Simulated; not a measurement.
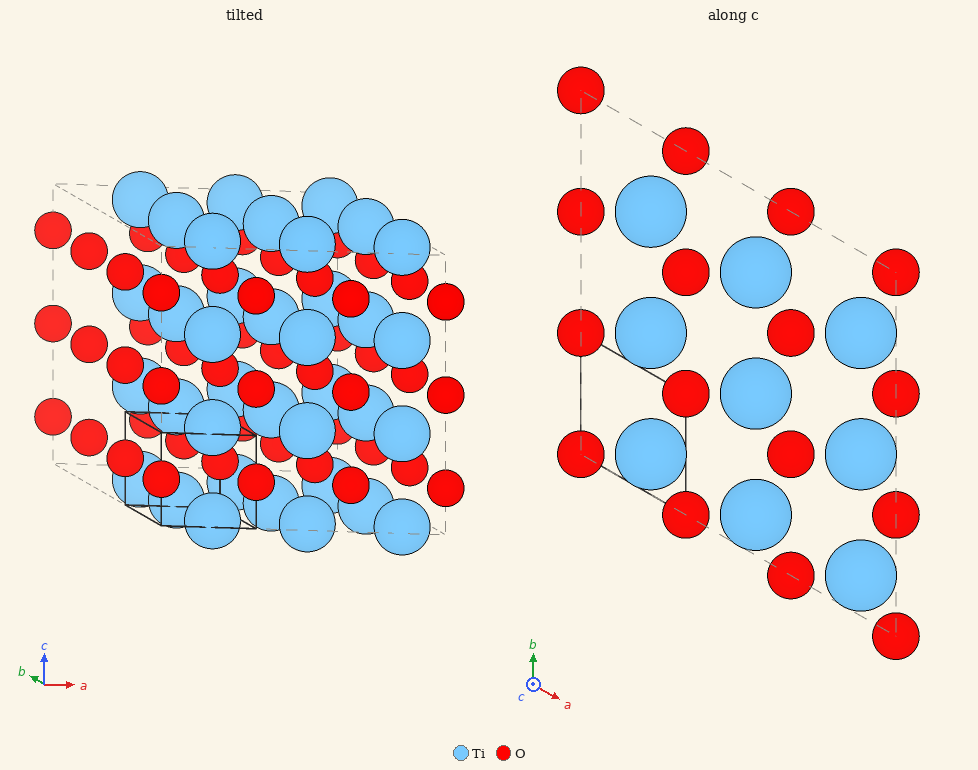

Structure drawing (spheres-only), viewed slightly off an axis and along the c axis. The solid frame is a single simulation cell within a 3×3×3 block.

The run was set up as follows:
```yaml
crystal:
  lattice:
    - [2.7888858286, 0.0, 0.0]
    - [-1.3944429143, 2.4152459758, 0.0]
    - [0.0, 0.0, 2.7940761164]
  atoms:
    - { symbol: Ti, position: [0.6666666667, 0.3333333333, 0.0] }
    - { symbol: O, position: [0.0, 0.0, 0.5] }
basis:
  ecutwfc: 420
kpoints:
  mp_grid: { grid: [18, 18, 16] }
  band_path:
    path:
      - [[0.0, 0.0, 0.0], [0.5, 0.0, 0.0], [0.33333333, 0.33333333, 0.0], [0.0, 0.0, 0.0], [0.0, 0.0, 0.5], [0.5, 0.0, 0.5], [0.33333333, 0.33333333, 0.5], [0.0, 0.0, 0.5]]
      - [[0.5, 0.0, 0.5], [0.5, 0.0, 0.0]]
      - [[0.33333333, 0.33333333, 0.5], [0.33333333, 0.33333333, 0.0]]
    npoints: 14
hamiltonian:
  xc: pbesol
scf:
  occupations: { method: gaussian, width: 0.1 }
  n_extra_bands: 6
output:
  forces: true
  stress: true
  eigenvalues: true
  populations: true
  dos: { projected: true, de: 0.02, nscf_kmesh: { grid: [27, 27, 24] } }
  bader: true
```
Run as:
```sh
dft run input.yaml --threads 1 --pin off --max-ram 2560MiB --backend cpu --events-out ev --progress --plain --runs-dir out
```

Method used: DFT PBEsol, scalar-relativistic, plane waves, PAW. It ran with an energy cutoff of 420 eV, the zone sampled with 18×18×16 points, Gaussian smearing of 0.1 eV, no spin polarisation.

### What is the electronic character?

No gap: in this calculation bands cross the Fermi level.

### How far is the cell from zero pressure?

The computed pressure is 0.0 GPa, close to zero.

The initial geometry was a structure as deposited in the Crystallography Open Database. Earlier steps of the study may have refined or changed the cell and positions. The program was used for an electronic-structure calculation on it.

Time and hardware: a run of the PBEsol single point behind this (2 atoms in its input) needed 19 s of wall time on one thread of Intel Xeon 6975P-C (Granite Rapids), with a peak memory of 0.45 GiB. The host was shared, so the time is rough. The program was a development build.
